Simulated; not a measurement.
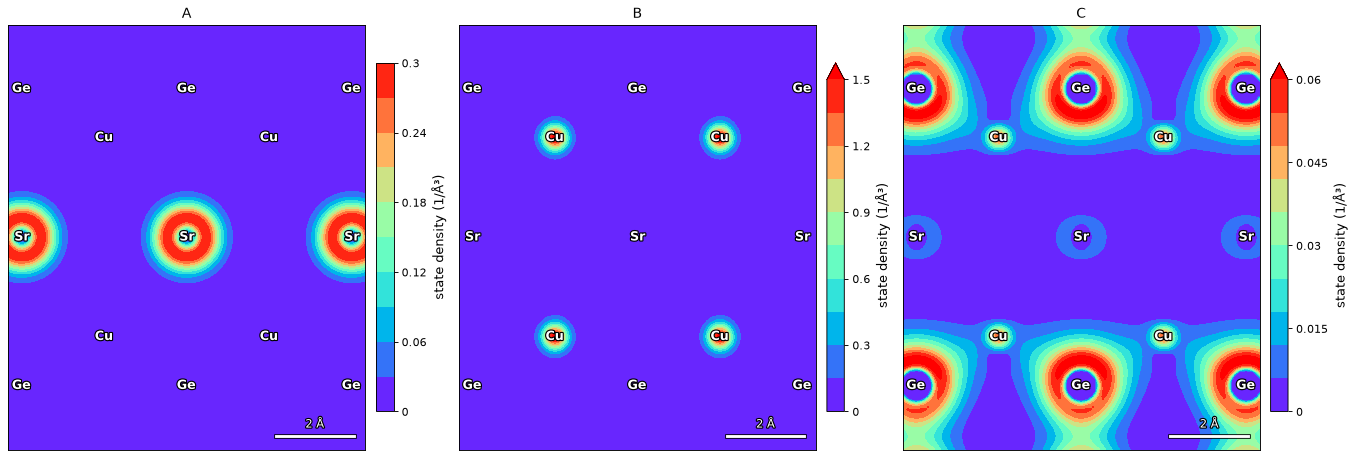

SrCu$_{2}$Ge$_{2}$: densities of the states in three energy windows, on the (010) plane of the conventional cell.

Space group I4/mmm; the calculation finds a residual pressure of about 2 GPa at this fixed cell. The cell comes from a database of computed structures, not from a measurement.

The calculation used an electronic-structure code, DFT PBE, scalar-relativistic, plane waves, PAW.

In a PAW calculation such maps are meaningful between the atoms, not at the nuclei.

```cif
data_structure
_symmetry_space_group_name_H-M 'P 1'
_symmetry_Int_Tables_number 1
_cell_length_a 4.2425
_cell_length_b 4.2425
_cell_length_c 10.2334
_cell_angle_alpha 90.000
_cell_angle_beta 90.000
_cell_angle_gamma 90.000
_cell_volume 184.19
loop_
_atom_site_label
_atom_site_type_symbol
_atom_site_fract_x
_atom_site_fract_y
_atom_site_fract_z
_atom_site_occupancy
Sr1 Sr 0.00000 0.00000 0.00000 1
Sr2 Sr 0.50000 0.50000 0.50000 1
Cu1 Cu 0.50000 0.00000 0.25000 1
Cu2 Cu 0.00000 0.50000 0.75000 1
Cu3 Cu 0.00000 0.50000 0.25000 1
Cu4 Cu 0.50000 0.00000 0.75000 1
Ge1 Ge 0.50000 0.50000 0.12698 1
Ge2 Ge 0.00000 0.00000 0.62698 1
Ge3 Ge 0.00000 0.00000 0.37302 1
Ge4 Ge 0.50000 0.50000 0.87302 1
```

### The windows, about the Fermi level, are −17.03 to −16.74 eV, −10.8 to −7.3 eV and −3.4 to −1.7 eV. Which panel shows which?

Panel A: −17.03 to −16.74 eV, a separate group of bands (semicore or deep states), mainly Sr 4p (over 95 %).
Panel B: −3.4 to −1.7 eV, the middle third of the occupied valence band, mainly Cu 3d (85 %) and Ge 4p (10 %).
Panel C: −10.8 to −7.3 eV, a separate group of bands, mainly Ge 4s (65 %), Cu 4s (15 %) and Ge 4p (10 %).
The characters are Löwdin shares on a minimal set of atomic orbitals. At the bottom of an sp band the diffuse p orbitals of such a set take a share of s-like charge between the atoms, so the p share there is overstated.

Run time: 25 s on 2 threads of Arm Neoverse N1, with other jobs on the host, peak memory 0.56 GiB.
